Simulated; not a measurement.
System: SnO₂, space group P4_2/mnm (No. 136).

The given structure:
```xyz
6
Lattice="4.7598 0.0000 0.0000 0.0000 4.7601 0.0000 0.0000 0.0000 3.2007" Properties=species:S:1:pos:R:3 pbc="T T T"
Sn    2.3799    2.3800    1.6004
Sn    0.0000    0.0000    0.0000
O     1.4558    1.4564    0.0000
O     3.8358    0.9237    1.6004
O     0.9241    3.8364    1.6004
O     3.3040    3.3037    0.0000
```

Displacement pattern for amplitude 1 (x, y, z for each atom, in the order of the cell):
| atom | x | y | z |
| --- | --- | --- | --- |
| Sn1 | 0.04 | −0.08 | 0.00 |
| Sn2 | 0.08 | −0.10 | 0.00 |
| O3 | 0.33 | 0.00 | 0.00 |
| O4 | −0.74 | 0.67 | 0.00 |
| O5 | −0.74 | 0.67 | 0.00 |
| O6 | 0.33 | 0.00 | 0.00 |

Calculation: a normal mode of the cell frozen into a crystal at growing amplitude, by plane-wave density functional theory with PAW datasets, free energies less that of the undisturbed cell; scalar-relativistic. Level: r2SCAN, no spin polarisation.

- wave cutoff: 500 eV
- k mesh: 6×6×8
- occupations: Gaussian
- smearing width: 0.05 eV
- k shift: (0, 0, 0) (mesh steps)
- start: relaxed

The points at mode amplitude −0.15, −0.05, 0.1 and 0.2 follow from computed ones by symmetry.

What does the calculation give for the energy change against mode amplitude? The mode amplitude takes the values −0.200, −0.150, −0.100, −0.050, 0.000, 0.025, 0.050, 0.075, 0.100, 0.125, 0.150, 0.175, 0.200 Å.

The energy rises on both sides of the starting structure, which is therefore a minimum along this path. The energy change is 1058.9 meV/cell at mode amplitude −0.200 Å and 1058.9 meV/cell at 0.200 Å; the lowest computed point is at mode amplitude 0.000 Å (0.0 meV/cell). The harmonic force constant k (E = k x²/2 near the start) is 50.2 eV/Å². The phonon wavenumber is 598 cm⁻¹.

```
mode amplitude, largest move (Å)  energy change (meV/cell)
                          -0.200                    1058.9
                          -0.150                     581.9
                          -0.100                     254.4
                          -0.050                      63.0
                           0.000                       0.0
                           0.025                      15.7
                           0.050                      63.0
                           0.075                     142.3
                           0.100                     254.4
                           0.125                     400.5
                           0.150                     581.9
                           0.175                     800.7
                           0.200                    1058.9
```

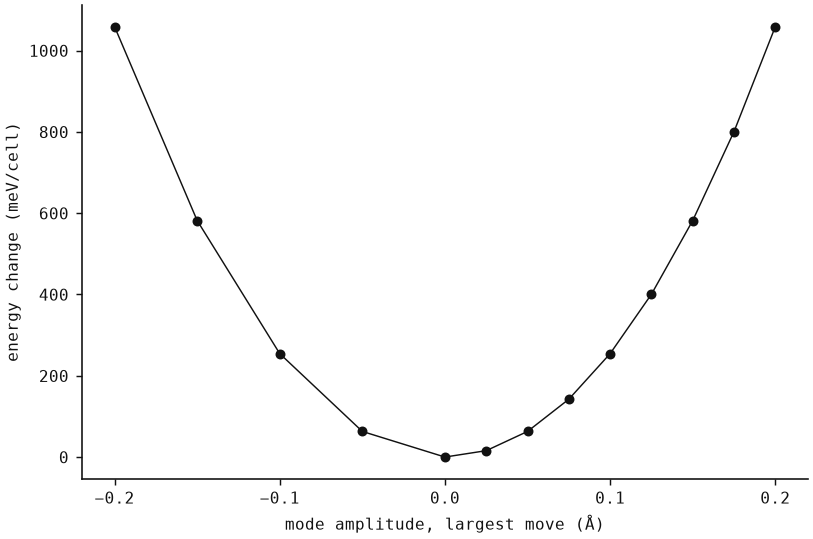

Time and hardware: 9 of the runs behind this (r2SCAN single point; inputs of 6 atoms) needed 7.8 to 40 s of wall time each (median 39 s), on 2 threads of AMD EPYC 7R43 (Zen 3) or Intel Xeon at 2.5 GHz (Skylake/Cascade Lake). Launch command: `dft run input.yaml --threads 2 --pin off --max-ram 5120MiB --backend cpu --events-out ev --progress --plain --runs-dir out`. The hosts were shared, and the program was a development build.
